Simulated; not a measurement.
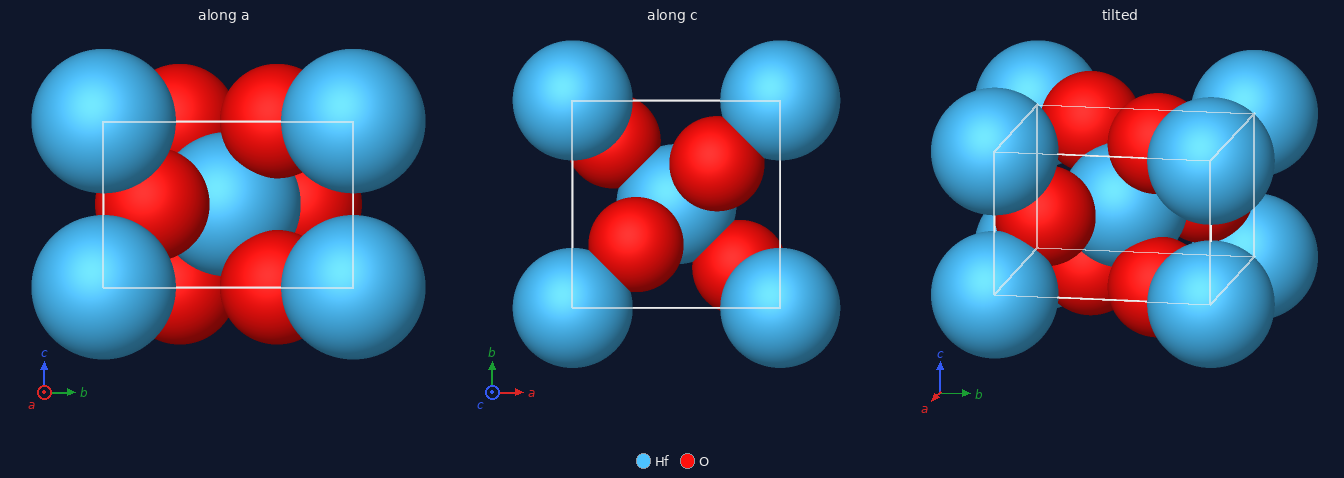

Structure drawing (space-filling), viewed along the a axis, along the c axis and slightly off an axis. The conventional unit cell is outlined; an atom on or near a face, edge or corner is repeated at each equivalent position. Cell: a = 4.838 Å, b = 4.838 Å, c = 3.220 Å, α = 90.00°, β = 90.00°, γ = 90.00°.

Its composition is HfO2. It belongs to space group P4_2/mnm (No. 136) and has a primitive tetragonal lattice. In terms of structure types, this is rutile. There are 6 atoms in the cell: 2 Hf, 4 O. Hf is linked to six O in a distorted octahedral arrangement at about 2.1 Å. O is linked to three Hf at about 2.1 Å. Some metal-metal contacts may not be counted.

Provenance: a structure listed in the Materials Project. Earlier steps of the study may have refined or changed the cell and positions. It went into a calculation with the program.
